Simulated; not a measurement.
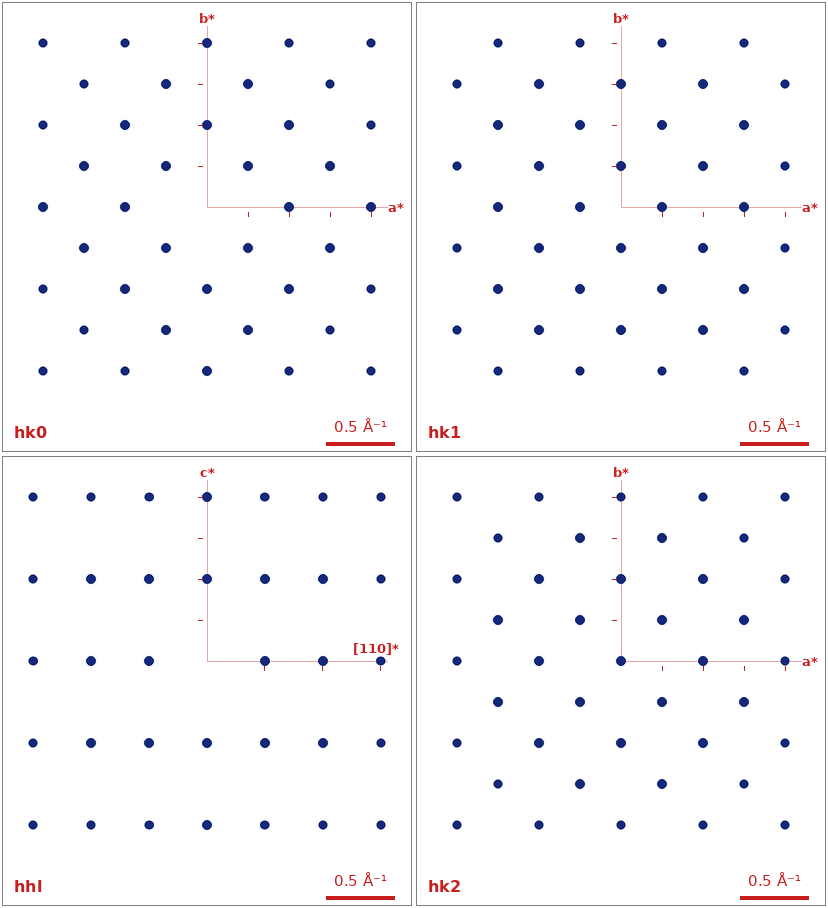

Four undistorted layers of reciprocal space, calculated for a single crystal (neutrons, kinematic |F|², B = 0.5 Å²). Tick marks count the reciprocal lattice steps of the conventional cell along each axis.

**Read the reciprocal cell and give the direct cell.**

a* = 0.303, b* = 0.303, c* = 0.303 Å⁻¹; the cell is cubic with a = 3.30 Å.

**Which reflection conditions do the layers show?**

Reflections are present only under these conditions. hkl: h + k + l = 2n; hk0: h + k = 2n; hhl: l = 2n; h00: h = 2n. The lattice is body-centred (I).

**Which space groups fit?**

The intensities have Laue symmetry m-3m (the hk0 layer shows 4mm, hk1 shows 4mm). With these conditions the candidates are I432 (No. 211), I-43m (No. 217), Im-3m (No. 229). Diffraction geometry alone does not choose among them; the structure has Im-3m. The compound is Nb. Structure: coordinates from a relaxation with DFT r2SCAN, scalar-relativistic, plane waves, PAW.

Run time: the r2SCAN cell relaxation behind this took 55 s on one thread (processor not recorded). The program was a development build.
